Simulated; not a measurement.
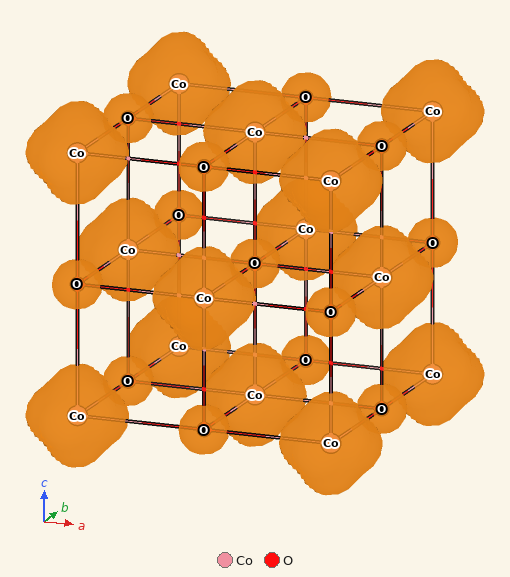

The picture shows: CoO. Isosurfaces of the spin density (up minus down) at +0.3 (orange) and −0.3 e/Å³ (purple), seen slightly off an axis. Sticks mark near contacts.

Space group Fm-3m; spin-polarised.

All numbers below come from DFT PBEsol, scalar-relativistic, plane waves, PAW.

In a PAW calculation such maps are meaningful between the atoms, not at the nuclei.

Q: Describe the spin distribution.

A: The largest spin moments sit on Co: +2.3 μB (×4) in one cell of 8 atoms, with smaller moments on other sites: O (up to +0.29 μB): parallel moments (a ferromagnetic arrangement) in this solution. The cell of the calculation (2 atoms) carries 2.8 μB of net spin moment. Only one sign reaches the isovalue.

Timing: a run of the PBEsol single point behind this needed 32 s of wall time on 2 threads of Intel Xeon Platinum 8488C (Sapphire Rapids). Shared host; development build.
